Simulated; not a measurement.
Geometry relaxation of AlCu$_{3}$ (part 2 of 2)

AlCu$_{3}$ (4 atoms in the cell); DFT r2SCAN, scalar-relativistic, plane waves, PAW, no spin polarisation; cutoff 500 eV, 12×12×12 k-mesh, Gaussian smearing of 0.1 eV. The structure derives from a Materials Project entry.

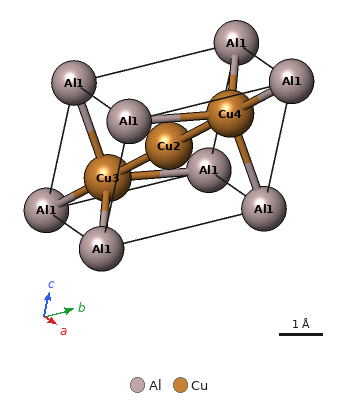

The geometry at step 3 of the log (ball-and-stick view of the cell of the calculation, seen slightly off an axis; atoms are numbered from 1 in the order of the input).

Output, continued:
```
--- Per-component energies (eV) ---
  E_band       = -1236.341123
  E_kinetic    = 924.234879
  E_local      = -13931.297975  (includes V_loc(G=0)·N_el)
  E_nonlocal   = 1192.420862
  E_hartree    = 6215.154234
  E_xc         = -289.999595
  E_vxc        = -408.685231  (∫ρ·V_xc dr)
  E_paw        = -5504.968747  (= ΣΔE_a)
  E_vpaw       = -1472.135342  (= ΣTr[D̂ρ^β])
  E_aug_tail   = 0.000431  (compensation charges beyond the density's cutoff)
  E_vtau       = 28.812900  (kinetic-family band-sum trace: ∫τ·v_τ [+ j·A + Jᵃ·Aᵃ] dr)
  E_ewald      = -9039.435801
  E_core_change = -0.963432  (= ΣΔE_core)
  E_smearing   = -0.004882  (= −TS)
  E_closure    = 0.000000  (closes the sum)
  Σ components = -20434.860026   (vs F -20434.860026, Δ=0.00e0)
--- Forces (eV/Å), atoms counted from 1 ---
  atom   1  Al    -0.00000000     0.00000000     0.00000000
  atom   2  Cu     0.00000000    -0.00000000     0.00000000
  atom   3  Cu     0.00000000     0.00000000     0.00000000
  atom   4  Cu    -0.00000000    -0.00000000    -0.00000000
  max |Σ_I F_I| component: 1.85e-17 eV/Å
--- Stress (GPa, compression-positive) ---
        0.003629       0.000000       0.000000
        0.000000       0.003629      -0.000000
        0.000000       0.000000       0.003629
  P = ⅓ Tr σ = 0.0036 GPa (0.036 kbar)
--- Band table (eV; the first three rows and the last of 72) ---
  k-point 0: bands = ["-101.8771", "-101.8747", "-101.5437", "-57.6984", "-57.6984", "-57.6984", "-57.6896", "-57.6896", "-57.6896", "-57.3620", "-57.3620", "-57.3620", "4.0764", "10.3228", "10.3228", "10.4155", "10.4155", "10.4155", "11.3186", "11.3186", "11.3186", "12.3403", "12.3403", "12.3403", "12.5112", "12.5112", "12.6351", "12.6351", "19.0698", "19.0698", "19.0698", "19.5136", "19.5136", "19.5136", "21.0369", "22.2955"]
  k-point 1: bands = ["-101.8770", "-101.8747", "-101.5437", "-57.6986", "-57.6983", "-57.6983", "-57.6898", "-57.6898", "-57.6895", "-57.3621", "-57.3620", "-57.3620", "4.1774", "10.2909", "10.2909", "10.3754", "10.4912", "10.4912", "11.3093", "11.3093", "11.3211", "12.2649", "12.2782", "12.2782", "12.5486", "12.5486", "12.6279", "12.6279", "17.6527", "18.6485", "18.6485", "19.9356", "20.0052", "20.0052", "21.5092", "22.0592"]
  k-point 2: bands = ["-101.8769", "-101.8748", "-101.5437", "-57.6987", "-57.6980", "-57.6980", "-57.6902", "-57.6902", "-57.6892", "-57.3623", "-57.3618", "-57.3618", "4.4784", "10.2528", "10.2771", "10.2771", "10.6285", "10.6285", "11.2829", "11.2850", "11.2850", "12.0814", "12.1521", "12.1521", "12.5834", "12.5834", "12.6277", "12.6277", "16.0235", "18.2045", "18.2045", "19.7776", "20.2869", "20.2869", "21.6971", "21.8571"]
  k-point 71: bands = ["-101.8758", "-101.8758", "-101.5439", "-57.7042", "-57.7001", "-57.6950", "-57.6950", "-57.6858", "-57.6857", "-57.3624", "-57.3624", "-57.3604", "8.3311", "9.2175", "9.2175", "9.8111", "11.0780", "11.1923", "11.1949", "11.1949", "11.4656", "11.4656", "11.9016", "12.0566", "12.5824", "12.5824", "12.7510", "12.7528", "12.9332", "13.1385", "13.1385", "21.0626", "21.0626", "21.2048", "21.2163", "26.9391"]
--- Relaxed structure (3 steps of the walk, 3 accepted, 1 SCFs on fresh bases) ---
  F+E_penalty+E_count = -20434.86002590 eV   max|allowed force component| = 5.551e-17 eV/Å   (the final SCF, on the basis selected at the relaxed cell)
  cell:  # Å, volume = 48.3088 Å³
    - [-9.732956734710716e-35, 2.8906715106591387, 2.8906715106591387]
    - [2.8906715106591387, -1.1576048337234669e-33, 2.8906715106591387]
    - [2.8906715106591387, 2.8906715106591387, -7.613202353838137e-34]
  atoms:
    - { symbol: Al, position: [-1.4718045015185348e-35, 1.2113081295683518e-35, -1.259065797759218e-36] }
    - { symbol: Cu, position: [0.5, 0.5, 0.5] }
    - { symbol: Cu, position: [0.25, 0.25, 0.25] }
    - { symbol: Cu, position: [0.7499999999999999, 0.7499999999999999, 0.7499999999999999] }
```

Trajectory as extended XYZ (Å, eV, eV/Å), 4 frames, from step=1 to step=4:
```
4
Lattice="0.0000 2.8880 2.8880 2.8880 0.0000 2.8880 2.8880 2.8880 0.0000" Properties=species:S:1:pos:R:3:forces:R:3 step=1 energy=-20434.85985 pressure_GPa=0.42
Al    0.0000    0.0000    0.0000    0.0000   0.0000   0.0000
Cu    2.8880    2.8880    2.8880    0.0000   0.0000   0.0000
Cu    1.4440    1.4440    1.4440    0.0000   0.0000   0.0000
Cu    4.3320    4.3320    4.3320    0.0000   0.0000   0.0000
4
Lattice="0.0000 2.8896 2.8896 2.8896 0.0000 2.8896 2.8896 2.8896 0.0000" Properties=species:S:1:pos:R:3:forces:R:3 step=2 energy=-20434.85996 pressure_GPa=0.17
Al    0.0000    0.0000    0.0000    0.0000   0.0000   0.0000
Cu    2.8896    2.8896    2.8896    0.0000   0.0000   0.0000
Cu    1.4448    1.4448    1.4448    0.0000   0.0000   0.0000
Cu    4.3344    4.3344    4.3344    0.0000   0.0000   0.0000
4
Lattice="0.0000 2.8907 2.8907 2.8907 0.0000 2.8907 2.8907 2.8907 0.0000" Properties=species:S:1:pos:R:3:forces:R:3 step=3 energy=-20434.85997 pressure_GPa=0.00
Al    0.0000    0.0000    0.0000    0.0000   0.0000   0.0000
Cu    2.8907    2.8907    2.8907    0.0000   0.0000   0.0000
Cu    1.4453    1.4453    1.4453    0.0000   0.0000   0.0000
Cu    4.3360    4.3360    4.3360    0.0000   0.0000   0.0000
4
Lattice="0.0000 2.8907 2.8907 2.8907 0.0000 2.8907 2.8907 2.8907 0.0000" Properties=species:S:1:pos:R:3:forces:R:3 step=4 energy=-20434.86003 pressure_GPa=0.00
Al    0.0000    0.0000    0.0000    0.0000   0.0000   0.0000
Cu    2.8907    2.8907    2.8907    0.0000   0.0000   0.0000
Cu    1.4453    1.4453    1.4453    0.0000   0.0000   0.0000
Cu    4.3360    4.3360    4.3360    0.0000   0.0000   0.0000
```

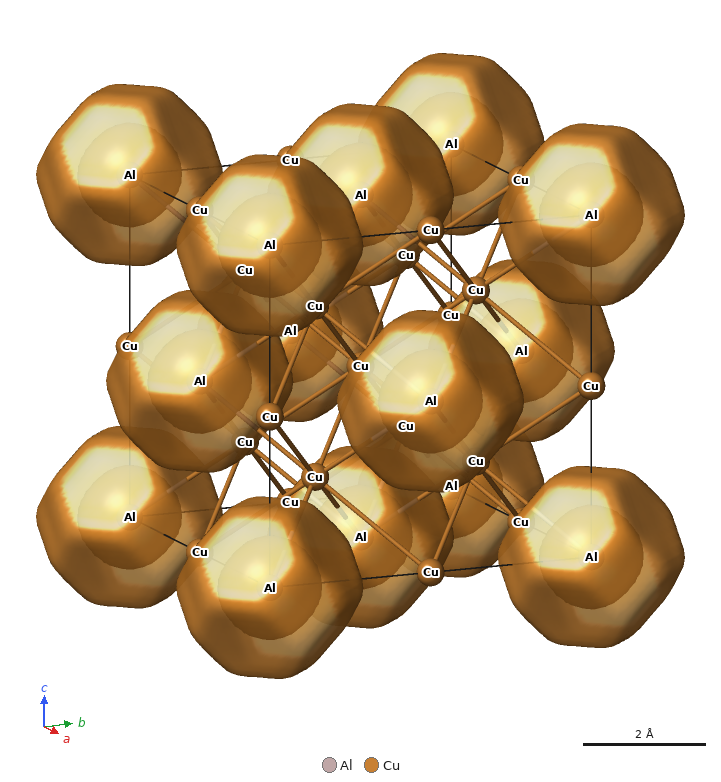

Isosurface of the electron localisation function at 0.4 (orange), seen slightly off an axis. Only the valence region is drawn (cores and ρ < 0.01 e/Å³ removed). Sticks mark near contacts. The outline is the cell set on symmetry axes. Profiles from the grid: Al–Cu (2.50 Å): the ELF is about 0.40 at the midpoint, which marks metallic bonding. Cu–Cu (2.50 Å): the ELF is about 0.20 at the midpoint (no shared electron pair). In a PAW calculation such maps are meaningful between the atoms, not at the nuclei.

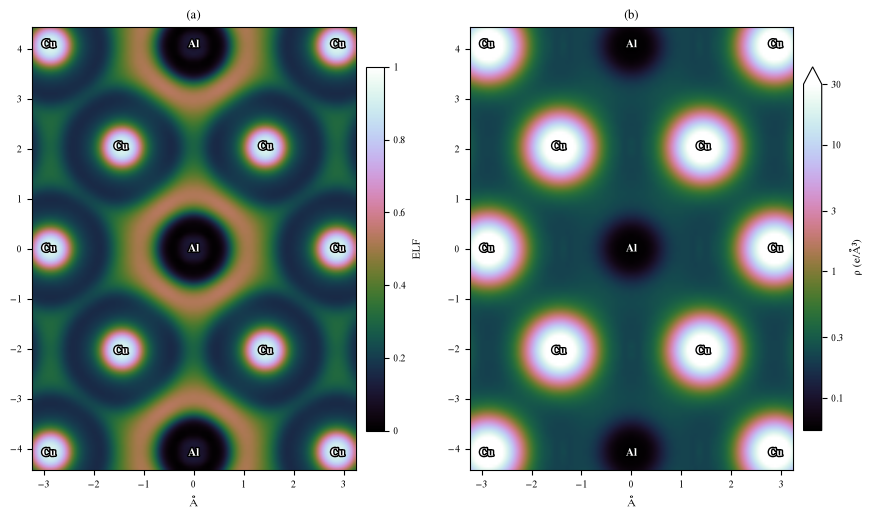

(a) ELF; (b) valence electron density on the (101) plane of the conventional cell. Al–Cu (2.50 Å): ρ at the midpoint is about 0.28 e/Å³; the ELF is about 0.40 at the midpoint (nearly free electrons, as in a simple metal). Cu–Cu (2.50 Å): ρ at the midpoint is about 0.29 e/Å³; the ELF is about 0.20 at the midpoint; no shared electron pair. Away from the nuclei the density in this plane falls to 0.21 e/Å³ at its lowest. The strong features right at Cu lie inside the PAW spheres (semicore, d or f shells) and say nothing about bonding.

The run was set up as follows.

Input file:
```yaml
crystal:
  lattice:
    - [0.0, 2.888010988, 2.888010988]
    - [2.888010988, 0.0, 2.888010988]
    - [2.888010988, 2.888010988, 0.0]
  atoms:
    - { symbol: Al, position: [0.0, 0.0, 0.0] }
    - { symbol: Cu, position: [0.5, 0.5, 0.5] }
    - { symbol: Cu, position: [0.25, 0.25, 0.25] }
    - { symbol: Cu, position: [0.75, 0.75, 0.75] }
basis:
  ecutwfc: 500
kpoints:
  mp_grid: { grid: [12, 12, 12] }
hamiltonian:
  xc: r2scan
scf:
  occupations: { method: gaussian, width: 0.1 }
output:
  forces: true
  stress: true
  eigenvalues: true
  write_density: true
  write_potential: true
  elf: true
  volumetric_format: npy
relax:
  adjacent_minimum: "off"
  f_tol: 0.005
  max_steps: 80
  cell: { stress_tol: 0.05 }
```

Launch command:
```bash
dft run input.yaml --threads 1 --pin off --max-ram 2560MiB --backend cpu --events-out ev --progress --plain --runs-dir out
```

Key numbers:

```json
{"quantity": "outcome", "value": "converged"}
{"quantity": "space group (tolerance 0.01 Å)", "value": "Fm-3m (225)"}
{"quantity": "electrons treated", "value": "60"}
{"quantity": "free energy", "value": "−20434.8600 eV"}
{"quantity": "Fermi energy", "value": "15.173 eV"}
{"quantity": "gap on the k-point mesh", "value": "none (metallic)"}
{"quantity": "pressure", "value": "0.00 GPa"}
{"quantity": "final volume", "value": "48.31 Å³"}
{"quantity": "largest force (length of the vector) at the end", "value": "under 0.001 eV/Å"}
{"quantity": "final cell", "value": "a = 4.088 Å, b = 4.088 Å, c = 4.088 Å, α = 60.00°, β = 60.00°, γ = 60.00°"}
{"quantity": "hardware", "value": "1 thread of Intel Xeon @ 2.50GHz (Skylake/Cascade Lake), 192 GiB of memory available, shared host"}
{"quantity": "wall time", "value": "86 s"}
{"quantity": "peak memory", "value": "0.59 GiB"}
```
